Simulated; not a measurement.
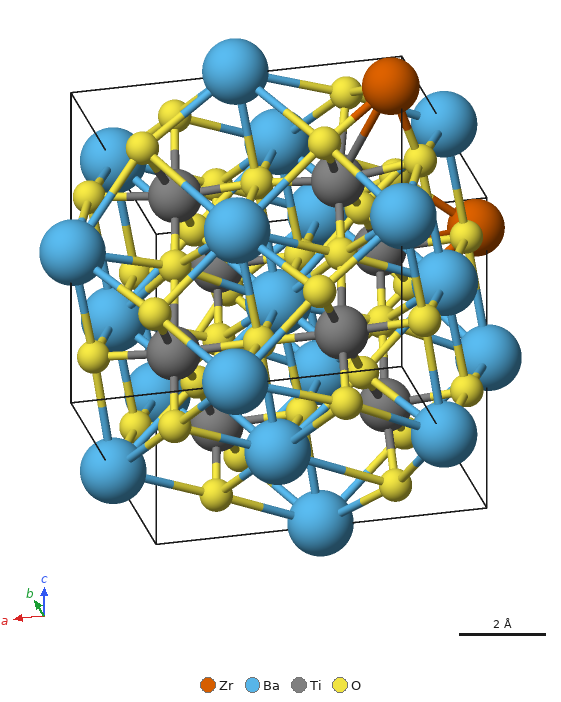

**Figure 1.** The input geometry (ball-and-stick view of the cell of the calculation, seen at an oblique angle). An atom can appear more than once, as a periodic image.

Single-point calculation of Ba7ZrTi8O24 (part 1 of 2)

Ba7ZrTi8O24 (defect cell, 40 atoms in the cell), computed with DFT PBE, scalar-relativistic, plane waves, PAW, spin-polarised.

The structure derives from an entry of the Crystallography Open Database.

What the program printed:
```
Warning: the band count 176 (scf.n_extra_bands) hosts the net moment |M| = 0.0800 μB (N_el = 322) but caps the reachable moment at 2·n_bands − N_el = 30.0000 μB, below the 202 bands that the automatic rule leaves for it — a moment growing past the seed, or the majority channel's smearing tail, pins there with fewer empty majority states than that count leaves; raise or omit scf.n_extra_bands unless the cap is intended
Warning: checkpoint.read: spin seed differs: saved 64247c60b543…, current 0fd386186ffc…; the loaded state replaces the seed-built initial guess (but the starting_ns of a DFT+U solve that opens without the state's occupation matrices), so the run may converge into the producing seed's basin, or, where the symmetry group that follows from this deck's starting moments and starting_ns does not hold the saved magnetisation, lose that magnetisation at its first build. Where atoms have moved since the state was saved, this difference can also decide whether moments are moved with them. A self-consistent run of this deck without the state starts from its starting moments and, under a DFT+U term, its starting_ns
scf.n_extra_bands = 15 over 161 filled bands (N_el = 322.0): the run solves 176 bands
Engine: dft, aarch64-unknown-linux-gnu
Pseudopotentials: kind: paw
Pseudopotential: Zr, paw, valence charge 12, recommended cutoff 420 eV (normal), Zr.paw
Pseudopotential: Ba, paw, valence charge 10, recommended cutoff 420 eV (normal), Ba.paw
Pseudopotential: Ti, paw, valence charge 12, recommended cutoff 420 eV (normal), Ti.paw
Pseudopotential: O, paw, valence charge 6, recommended cutoff 420 eV (normal), O.paw
Functional definition: PBE
  parameter kappa = 0.804
  parameter beta = 0.06672455060314922
  exchange = pbe_x(kappa = kappa, mu = beta*pi^2/3)
  correlation = pbe_c(beta = beta)
Crystal: 40 atoms, lattice volume = 514.253 Å³
Basis set: ecut = 420 eV, 10011 PW (Γ), exchange–correlation on 108×108×108 points (8 copies of the dense FFT grid, shifted against one another)
Bands: 176, of which v1, the nominal top of the filled ones, is band 161 counted from 1 (160 counted from 0)
Symmetry: 1 space group operations
Space group: P1 (ITA 1), of the structure as read, at distance tolerance 8.0e-5 Å
Magnetic group: BNS 1.1 (UNI 1), of the structure as read, at distance tolerance 8.0e-5 Å
k-points: 8
Non-local potential: Zr, projectors of the file, l = 0: 3, l = 1: 2, l = 2: 2, l = 3: 2
Non-local potential: Ba, projectors of the file, l = 0: 3, l = 1: 2, l = 2: 2, l = 3: 2
Non-local potential: Ti, projectors of the file, l = 0: 3, l = 1: 2, l = 2: 3, l = 3: 1
Non-local potential: O, projectors of the file, l = 0: 2, l = 1: 2, l = 2: 1
PAW form: soft (Blöchl's): semilocal exchange-correlation on the pseudo side does not see the compensation charge
PAW one-centre angular grid: Zr, 590 points (default); XC on 64 Gauss nodes
PAW one-centre angular grid: Ba, 194 points (default); XC on 64 Gauss nodes
PAW one-centre angular grid: Ti, 590 points (default); XC on 64 Gauss nodes
PAW one-centre angular grid: O, 110 points (default); XC on 64 Gauss nodes
Initial density: read from a saved state, or passed on in memory by an earlier SCF of this step, an earlier step, the calling program or the single point that the run made first
Stability of the state it starts from, as read at its close in the collinear treatment: could not be told (lowest Ritz value 0.017 of the free energy's curvature over one without interaction, by its minimisation under no symmetry); its run was given moments
Starting moments: Σ|m| = 0.08 μB on 8 of 40 sites; this step starts from the density that it was given
Initial wavefunctions: pseudopotential atomic-orbital guess
Functional: x = pbe(κ = 0.804, μ = 0.2195149727645171), c = pbe(β = 0.06672455060314922)
iter 1 solved again at ethr=5.06e-8 eV; its pass at ethr=3.10e-3 eV (dr2=1.63e-4 eV) is discarded
SCF iter   1: F=—  HF=-79509.333556 eV  |F-HF|=—  |Δ(HF+E_count)|=         —  Δρ=2.18e-7 (↑1.96e-7 ↓2.18e-7)  dr2=5.96e-10  dr2_m=1.47e-11  M=-0.111 μB ∫|m|=0.141 μB  β_m=0.30  ethr=5.06e-8  ⟨swp⟩=4.0  Hψ=23365  notcnv=0
eigensolver tolerance schedule: the retry pair's looser diagonalisation over-reported the residual by 273348.84 of it (diagonalisation noise at an unbounded share of the residual, at the tolerance the schedule requests for it); recorded, not acted on — ethr = c·dr2/N_el stays at c = 1.0e-1
preconditioner: auto → Kerker (q_TF=auto, 2.524 Å⁻¹)  [metal: Δε(μ)=0.018 eV  Ē_g=9.672 eV  σ=0.050 eV  W_gap=0.21  n_scr=146 (ndim 8)  ℏωp=25.2 eV  f_vac=0.003  D(μ)=10.60/eV (n_scr^D=80)]
spin=Collinear: Kerker preconditioning applied to the charge; magnetization (m = ρ↑ − ρ↓) channel mixes plain (no charge-response kernel on spin).
SCF iter   2: F=—  HF=-79509.334364 eV  |F-HF|=—  |Δ(HF+E_count)|=   8.08e-4  Δρ=1.06e-7 (↑1.06e-7 ↓9.47e-8)  dr2=1.70e-10  dr2_m=9.85e-12  M=-0.111 μB ∫|m|=0.141 μB  β_m=0.31  ethr=1.00e-12  ⟨swp⟩=8.6  Hψ=11384  notcnv=0
SCF iter   3: F=-79509.334364 eV  HF=-79509.334364 eV  |F-HF|=2.91e-11  |Δ(HF+E_count)|=  2.91e-11  Δρ=6.79e-8 (↑6.79e-8 ↓6.55e-8)  dr2=7.24e-11  dr2_m=7.41e-12  M=-0.111 μB ∫|m|=0.141 μB  ethr=1.00e-12  ⟨swp⟩=1.0  Hψ=5706  notcnv=0
SCF 1 converged in 3 iterations: F = -79509.334364 eV  dr2 = 7.24e-11
  greatest PAW one-centre occupation: 0.999 electrons in one spin orbital (limit 2), on the Ti atom at site 13 (counted from 0), in its partial waves of l = 0
NSCF: frozen V_eff on 8 k-points
SCF converged after 3 iterations
Magnetization: -0.1105 μB (160.9447 up, 161.0553 down)
Absolute magnetization: 0.1406 μB (∫|ρ↑−ρ↓|, with the PAW one-centre terms)
Spin contamination: 0.0007 ħ² per cell (⟨S²⟩ above its minimum at these occupations)
Per-site moments (μB) at R_I (Å): [(-0.0003594742007142508, 0.8484680109186321), (-0.00011010408878443158, 1.0931950920077955), (-0.00011358192086819915, 1.1104732267766035), (-0.00014845695226142945, 1.1286564940568238), (-0.00012978830323245676, 1.1452317073432159), (-0.00015583902438276435, 1.1134113627800477), (-0.00017694894392885775, 1.1280624115211935), (-0.00015301754009794537, 1.1089668568756004), (-0.007654417605385719, 0.8086230575267844), (-0.007862964422700687, 0.7834462703472693), (-0.010535940118573771, 0.8078835952081304), (-0.010350163073386136, 0.7847879596767192), (-0.006533033874565999, 0.7664363862475156), (-0.009603045270215615, 0.7697391400194885), (-0.009288039353293892, 0.7689832110698875), (-0.012621744318823932, 0.7727101450210302), (0.0002644845564792665, 0.8247184604526248), (0.0005367008857835151, 0.7834462703472693), (0.0003576871531716788, 0.8269488171436339), (0.0007269003009375282, 0.7847879596767192), (0.0005953675586948182, 0.7664363862475156), (0.00048592279370299424, 0.7697391400194885), (0.0008594797811629277, 0.7689832110698875), (0.0006593077254128946, 0.7727101450210302), (0.0004289324770091235, 0.8078835952081304), (0.0001256697819491071, 0.8484680109186321), (0.00041749930967291296, 0.8452623561691451), (0.0006247933617127015, 0.8041619011506325), (0.0004292922293031241, 0.8164463181299646), (0.0003139069469979572, 0.8532485548972001), (0.0003938171628492286, 0.8377595221393951), (0.0007658199638182236, 0.8149491356845789), (0.0004650943607763995, 0.8023479726518651), (0.00015090270229210098, 0.839777171023625), (0.0006793561746575089, 0.8042179785685254), (0.00017236160702025996, 0.8411344090774769), (0.00047361052464812406, 0.8228987938992753), (0.0006908334983493991, 0.7982164292727966), (0.0006899631528174698, 0.8250639783080055), (0.0008914960036306963, 0.799291117246414)]
Free energy (F): -79509.334364 eV
Harris-Foulkes:  -79509.334364 eV  (|F-HF|=2.91e-11)
Internal energy: -79509.321112 eV  (E = F + TS)
E sigma→0 (E₀):  -79509.327738 eV
Entropy (-TS):   -0.013252 eV (-0.331 meV/atom)
Fermi energy:    12.638576 eV
--- Per-component energies (eV) ---
  E_band       = -1273.063907
  E_kinetic    = 7925.527438
  E_local      = -17691.366748  (includes V_loc(G=0)·N_el)
  E_nonlocal   = 1656.084694
  E_hartree    = 6889.656670
  E_xc         = -3922.968517
  E_vxc        = -4421.339207  (∫ρ·V_xc dr)
  E_paw        = -51688.041316  (= ΣΔE_a)
  E_vpaw       = -2521.342779  (= ΣTr[D̂ρ^β])
  E_aug_tail   = 0.059596  (compensation charges beyond the density's cutoff)
  E_ewald      = -22678.272930
  E_smearing   = -0.013252  (= −TS)
  E_closure    = -0.000000  (closes the sum)
  Σ components = -79509.334364   (vs F -79509.334364, Δ=0.00e0)
--- Forces (eV/Å), atoms counted from 1 ---
  atom   1  Zr    -0.00596737     0.00463548     0.00089449
  atom   2  Ba     0.00226381     0.00282010     0.01192841
  atom   3  Ba     0.01590981     0.00124847     0.00988151
  atom   4  Ba     0.01043768    -0.00335775    -0.00373740
  atom   5  Ba    -0.00959867    -0.00173193    -0.00805430
  atom   6  Ba    -0.00145705     0.00275220     0.00709526
  atom   7  Ba    -0.00514822     0.00086031     0.01220794
  atom   8  Ba    -0.00342946    -0.00387057    -0.01238455
  atom   9  Ti     0.01352984     0.02711512    -0.00815419
  atom  10  Ti     0.01322827    -0.00495399     0.00639020
  atom  11  Ti     0.00966632    -0.03532058     0.00424774
  atom  12  Ti     0.02169372     0.00404079     0.01968814
  atom  13  Ti    -0.00508936     0.00513183    -0.02310282
  atom  14  Ti     0.00265112    -0.01074511    -0.00959429
  atom  15  Ti    -0.00168168    -0.00906204    -0.02456580
  atom  16  Ti     0.00327903     0.01894321    -0.01509663
  atom  17  O      0.00220513     0.00230997    -0.00370045
  atom  18  O     -0.00947945    -0.00830836    -0.00718907
  atom  19  O      0.00445642    -0.00157871    -0.01003263
  atom  20  O     -0.01122502     0.00793561    -0.01748057
  atom  21  O     -0.00347485     0.00691401     0.01804552
  atom  22  O     -0.00108214    -0.00672743    -0.00391446
  atom  23  O     -0.00707937    -0.00801099     0.01738280
  atom  24  O      0.00008582     0.00485798    -0.00275077
  atom  25  O      0.01064870     0.00215907     0.01027031
  atom  26  O      0.00283196     0.00195632    -0.02127906
  atom  27  O     -0.00085995     0.00405210     0.00359270
  atom  28  O     -0.00564260     0.00120044    -0.00560722
  atom  29  O      0.00030477     0.00003512     0.00939457
  atom  30  O      0.00264044    -0.00479332     0.00229653
  atom  31  O      0.00223682     0.00185921     0.00722249
  atom  32  O     -0.00758928    -0.00171718     0.00837345
  atom  33  O     -0.01745823    -0.00496101     0.00875653
  atom  34  O     -0.00164497     0.01169949    -0.00070555
  atom  35  O     -0.01551673     0.00656026     0.00523910
  atom  36  O     -0.00774717    -0.01816612    -0.00061267
  atom  37  O      0.00513558     0.00254909     0.00113653
  atom  38  O     -0.00198679    -0.00053285     0.00534981
  atom  39  O      0.00736312     0.00056774     0.00433079
  atom  40  O     -0.00738153     0.00163596     0.00429141
  max |Σ_I F_I| component: 5.38e-5 eV/Å
--- Band table (eV; the first three rows and the last of 16) ---
  k-point 0 ↑: bands = ["-45.9804", "-45.9634", "-45.9131", "-45.8994", "-45.7737", "-45.7590", "-45.7393", "-45.7207", "-38.6070", "-22.3176", "-22.2945", "-22.2770", "-22.2656", "-22.2559", "-22.2340", "-22.2245", "-22.2109", "-22.1917", "-22.1883", "-22.1740", "-22.1578", "-22.1338", "-22.1109", "-22.0529", "-22.0362", "-22.0310", "-22.0173", "-22.0090", "-21.9976", "-21.9963", "-21.9775", "-21.9606", "-21.9361", "-16.8555", "-16.6234", "-16.5989", "-14.5450", "-14.4640", "-14.4564", "-14.3735",
      "-14.2612", "-14.2507", "-14.2011", "-7.1824", "-6.8753", "-6.8603", "-6.5980", "-6.5218", "-6.4002", "-6.3211", "-6.2702", "-6.2606", "-6.1583", "-6.1123", "-6.0455", "-5.9703", "-5.9123", "-5.9025", "-5.8771", "-5.8663", "-5.8010", "-5.7466", "-5.7155", "-5.6273", "-5.6259", "-5.5605", "-5.5285", "-0.3572", "-0.3205", "-0.3021", "0.1829", "0.2095", "0.2119", "0.2811", "0.2882", "0.3122", "0.3332", "0.3701", "0.3851", "0.4856",
      "0.5091", "0.5181", "0.5215", "0.5261", "0.5478", "0.7312", "0.7625", "0.7662", "5.2630", "5.8451", "5.8631", "5.9171", "6.0610", "6.0739", "6.1465", "6.2838", "6.2941", "6.3822", "6.4263", "6.5945", "6.6191", "6.6692", "6.7255", "6.8042", "6.8180", "7.1079", "7.1483", "7.2646", "7.2817", "7.3696", "7.5260", "7.5394", "7.5704", "7.5866", "7.5958", "7.6182", "7.6357", "7.6471", "7.6901", "7.7499",
      "7.8369", "8.0135", "8.0426", "8.0637", "8.1504", "8.2339", "8.2463", "8.3038", "8.3557", "8.3671", "8.4151", "8.4222", "8.4742", "8.4879", "8.6201", "8.6272", "8.7417", "8.7457", "8.9664", "9.0088", "9.0148", "9.1821", "9.2291", "9.2490", "9.2927", "9.3286", "9.3568", "9.3932", "9.4672", "9.5414", "9.5552", "9.6024", "9.8410", "9.9075", "9.9561", "10.0204", "10.0555", "10.0862", "10.1203", "10.3228",
      "12.4070", "12.5641", "12.5934", "12.6301", "12.7244", "12.8379", "13.3159", "13.6461", "13.6567", "13.8740", "13.9051", "13.9882", "14.0040", "14.0207", "14.0734", "14.0781"]
```

Timing: the run behind this (40 atoms in its input, 3 SCF iterations) took 4.2 min of wall time on 4 threads of Arm Neoverse V1, with a peak memory of 3.8 GiB. The command was `dft run input.yaml --threads 4 --pin off --max-ram 10240MiB --backend cpu --events-out ev --progress --plain --runs-dir out`. The machine was shared with other jobs. The program was a development build.
